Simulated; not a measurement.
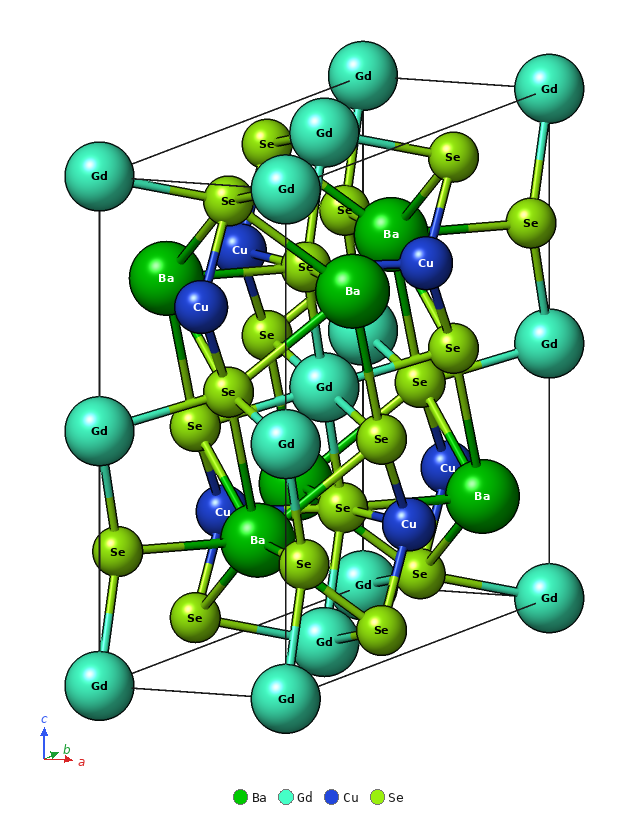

An orthographic ball-and-stick view of the structure, slightly off an axis. Lines trace the edges of the conventional unit cell.

Size of the cell: a = 4.20 Å, b = 13.94 Å, c = 10.70 Å, α = 90.00°, β = 90.00°, γ = 90.00°.

The bonds drawn are Ba–Se up to 4.20 Å, Cu–Se up to 3.12 Å, Gd–Se up to 3.67 Å (cut-off distances).

The composition is BaGdCuSe₃.

Q: What lattice type does the structure have?

A: Base-centred orthorhombic.

Q: What is the coordination of Gd?

A: Each Gd has six Se in an octahedral arrangement at about 2.8 to 2.9 Å.

Q: What extended units do the bonds make?

A: With all bonds counted the structure is a three-dimensional framework. Leaving out the bonds to Ba, what remains is GdCuSe3 layers parallel to (010).

The starting point was a structure based on an entry of the Crystallography Open Database, with elements exchanged, so it need not be a known form of the compound. Earlier steps of the study, as a rule a relaxation of our own, may have changed the cell and positions, so they can lie some per cent off the listed ones. A calculation with the program used it as input.

Run time: the PBE+U single point behind this (12 atoms in its input) took 25 s (wall time) on 8 threads of Arm Neoverse V2, with a peak memory of 2.5 GiB. Command: `dft run input.yaml --threads 8 --pin off --max-ram 14336MiB --backend cpu --events-out ev --progress --plain --runs-dir out`. The host was shared, so the time is rough. The program was a development build.
